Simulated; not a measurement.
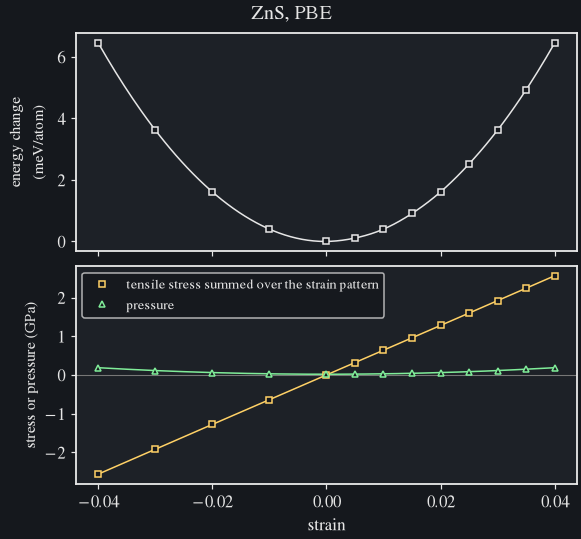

Plotted: energy change, tensile stress summed over the strain pattern and pressure against strain for ZnS, space group F-43m (No. 216).

The given structure:
```yaml
crystal:
  lattice:
    - [0.00000, 2.72156, 2.72156]
    - [2.72156, 0.00000, 2.72156]
    - [2.72156, 2.72156, 0.00000]
  atoms:
    - { symbol: Zn, position: [0.00000, 0.00000, 0.00000] }
    - { symbol: S, position: [0.75000, 0.75000, 0.75000] }
```

Computed with an electronic-structure code: homogeneous strain of a crystal along one Voigt pattern with engineering shear, fractional coordinates fixed, by plane-wave density functional theory with PAW datasets, free energies less that of the undisturbed cell, pressure positive in compression; scalar-relativistic. Level: PBE, no spin polarisation.

wave cutoff 420 eV; k mesh 8×8×8; occupations Gaussian; smearing width 0.05 eV; k shift (0, 0, 0) (mesh steps); start relaxed; strain pattern (0, 0, 0, 0, 1, 0) (xx yy zz yz xz xy with engineering shear).

The points at strain −0.03, −0.01, 0.02 and 0.04 follow from computed ones by symmetry.

Give the values behind the plot as a table.

```tsv
strain	energy change (meV/atom)	tensile stress summed over the strain pattern (GPa)	pressure (GPa)
-0.040	6.45	-2.562	0.187
-0.030	3.62	-1.919	0.113
-0.020	1.61	-1.278	0.061
-0.010	0.40	-0.639	0.029
0.000	0.00	0.000	0.018
0.005	0.11	0.320	0.021
0.010	0.40	0.639	0.029
0.015	0.91	0.958	0.042
0.020	1.61	1.278	0.061
0.025	2.52	1.598	0.084
0.030	3.62	1.919	0.113
0.035	4.93	2.240	0.148
0.040	6.45	2.562	0.187
```

Timing: 9 of the runs behind this (PBE single point; inputs of 2 atoms) needed 0.44 to 6.2 s of wall time each (median 4.4 s), on 1 to 2 threads of AMD EPYC 9R45 (Zen 5) or Intel Xeon Platinum 8488C (Sapphire Rapids). Launch command of the longest: `dft run input.yaml --threads 1 --pin off --max-ram 2560MiB --backend cpu --events-out ev --progress --plain --runs-dir out`. The hosts were shared, and the program was a development build.
